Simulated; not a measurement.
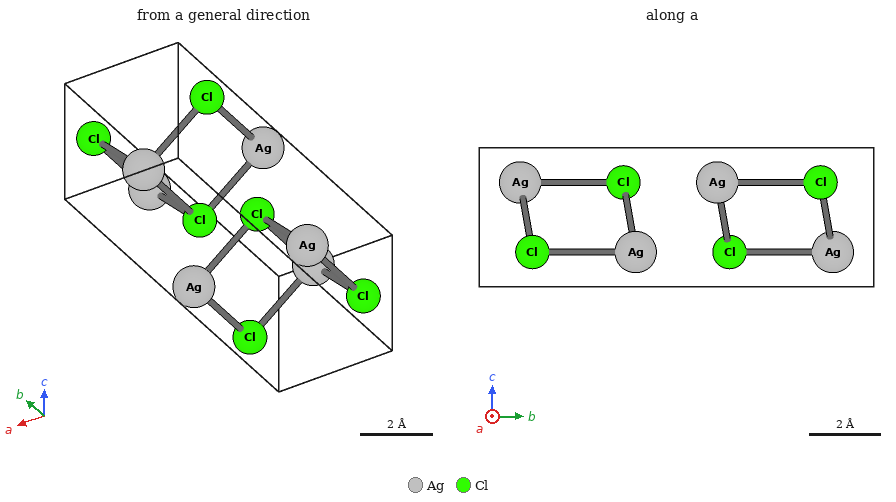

Structure drawing (ball-and-stick), viewed from a general direction and along the a axis. Lines trace the edges of the conventional unit cell.

The cell is given by a = 3.74 Å, b = 11.11 Å, c = 3.92 Å, α = 90.00°, β = 90.00°, γ = 90.00°.

> Formula?

AgCl. The cell holds 4 Ag, 4 Cl, counting shared atoms by their share.

> What are the crystal system and the lattice centring?

Base-centred orthorhombic.

> Which of the 230 space groups is it?

Cmcm (No. 63), with Ag on 4c and Cl on 4c.

The structure was taken from a structure listed in the Materials Project. Earlier steps of the study may have refined or changed the cell and positions. It was the input of a calculation with the program.

The PBE single point behind this (16 atoms in its input) took 5.4 s of wall time on 4 threads (processor not recorded). The program was a development build.
